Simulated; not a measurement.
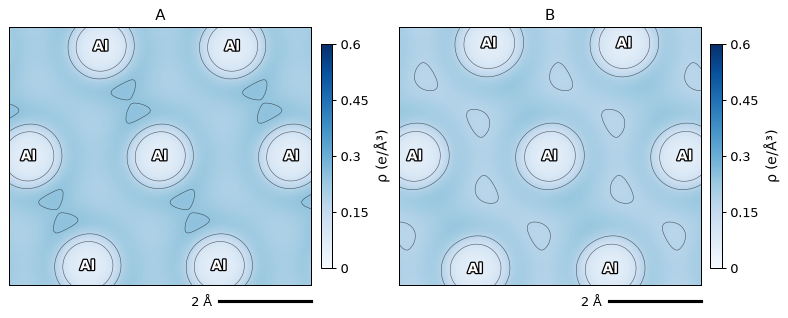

Al. The valence pseudo-density of two cells that differ in size, on the (011̄) plane of each (indices in the axes of the calculation cell), at one length scale and on one colour scale: B has 16.7 Å³ an atom and A 15.4.

Computed with an electronic-structure code, DFT LDA, scalar-relativistic, plane waves, PAW.

Core electrons are frozen (PAW), and the valence fields are smoothed inside the atomic spheres.

The larger cell:

```
Al
1.0
    -1.38529    1.38529    2.16908
     1.38529   -1.38529    2.16908
     1.38529    1.38529   -2.16908
Al
1
Direct
  0.00000 0.00000 0.00000
```

The smaller cell: a = 2.845 Å, b = 2.845 Å, c = 2.845 Å, α = 123.42°, β = 123.42°, γ = 84.18°.

**What changes from the larger cell to the smaller?**

From the larger cell to the smaller, Al–Al goes from 2.77 to 2.70 Å, and the density at its midpoint from 0.22 to 0.24 e/Å³; the pressure goes from −3.2 to 3.5 GPa.

Of two timed runs behind this (LDA single point), the shorter needed 8.1 s of wall time and the longer 8.7 s, on one thread of Intel Xeon Platinum 8259CL (Skylake/Cascade Lake). The hosts were shared, so the times are rough. The program was a development build.
